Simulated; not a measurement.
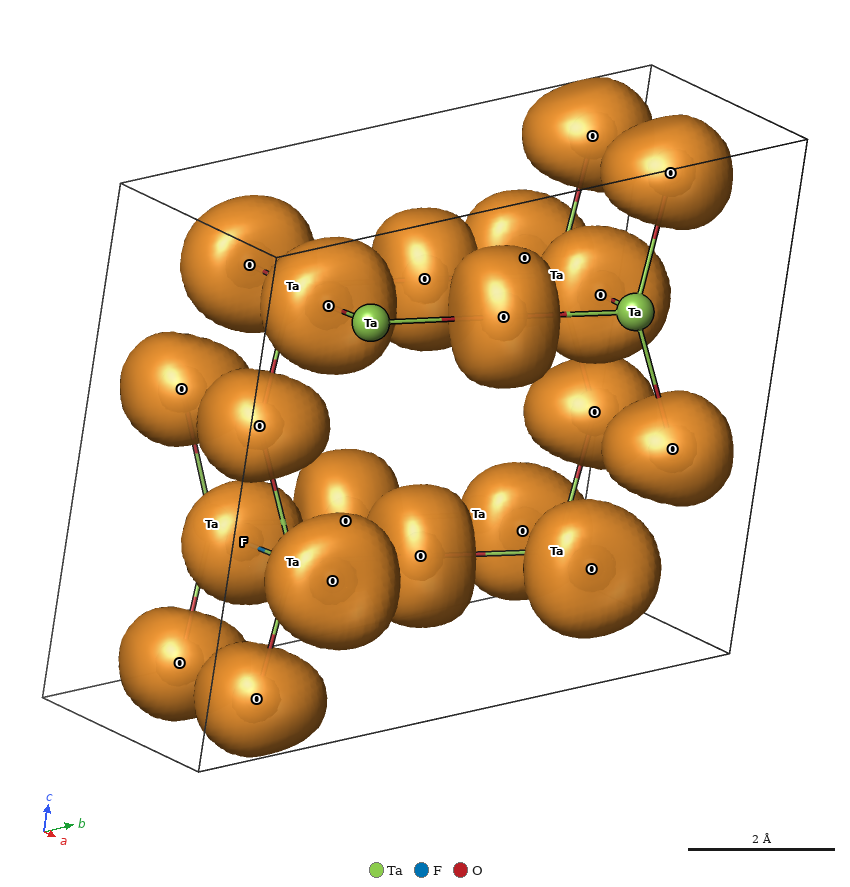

Ta8O19F (cell with a defect). Isosurface of the ELF at 0.65 (orange), seen slightly off an axis. Only the valence region is drawn (cores and ρ < 0.01 e/Å³ removed). Sticks mark near contacts.

The program warned that a starting moment wasn't kept; spin-polarised, but the moments vanished.

All numbers below come from DFT PBEsol, scalar-relativistic, plane waves, PAW.

Core electrons are frozen (PAW), and the valence fields are smoothed inside the atomic spheres.

```
Ta F O
1.0
     0.00000   -7.71965    0.00000
     1.86453   -3.85982   -6.51732
     7.67876   -3.85982   -0.05478
Ta F O
8 1 19
Direct
  0.74490 0.20571 0.32367
  0.22516 0.20572 0.32367
  0.98386 0.20841 0.82323
  0.48398 0.20840 0.82324
  0.01611 0.79118 0.17695
  0.51519 0.79117 0.17696
  0.26444 0.79236 0.67819
  0.76443 0.79237 0.67819
  0.49126 0.18718 0.32974
  0.98415 0.21164 0.31950
  0.73774 0.20223 0.82174
  0.23512 0.19894 0.83027
  0.25984 0.80280 0.17695
  0.76775 0.78161 0.18231
  0.51165 0.80309 0.67303
  0.01113 0.80725 0.66992
  0.39325 0.13038 0.09492
  0.88090 0.13038 0.09491
  0.63452 0.13580 0.58900
  0.14014 0.13580 0.58900
  0.36011 0.87475 0.40618
  0.85839 0.87476 0.40617
  0.61119 0.87088 0.90838
  0.10899 0.87087 0.90837
  0.13972 0.49469 0.25016
  0.61486 0.49468 0.25016
  0.37165 0.50146 0.75153
  0.87479 0.50147 0.75153
```

**Identify the bonds, lone pairs and shells in this picture.**

The surface consists of one region wrapped around F (its valence shell) and 19 regions wrapped around O (the valence shell of each), counted in one cell of 28 atoms. Any copies at cell faces, edges or corners count once. Along the contacts the grid gives the following. Ta–O (1.85 Å): the ELF peaks at about 0.85 in the valence shell of O, 0.6 Å from its nucleus, and drops to about 0.25 between the two atoms; no localised pair shows between them. Ta–F (2.01 Å): the ELF peaks at about 0.80 in the valence shell of F, 0.6 Å from its nucleus, and drops to about 0.15 between the two atoms; no localised pair shows between them.

**Does the calculation make it a metal, or give it a gap?**

It has no gap at the Fermi level at this level of theory.

Timing: the PBEsol relaxation behind this (28 atoms in its input) took 3.5 min of wall time on 4 threads of Arm Neoverse V1, with a peak memory of 1.8 GiB. Launch command: `dft run input.yaml --threads 4 --pin off --max-ram 10240MiB --backend cpu --events-out ev --progress --plain --runs-dir out`. The host was shared with other jobs. The program was a development build.
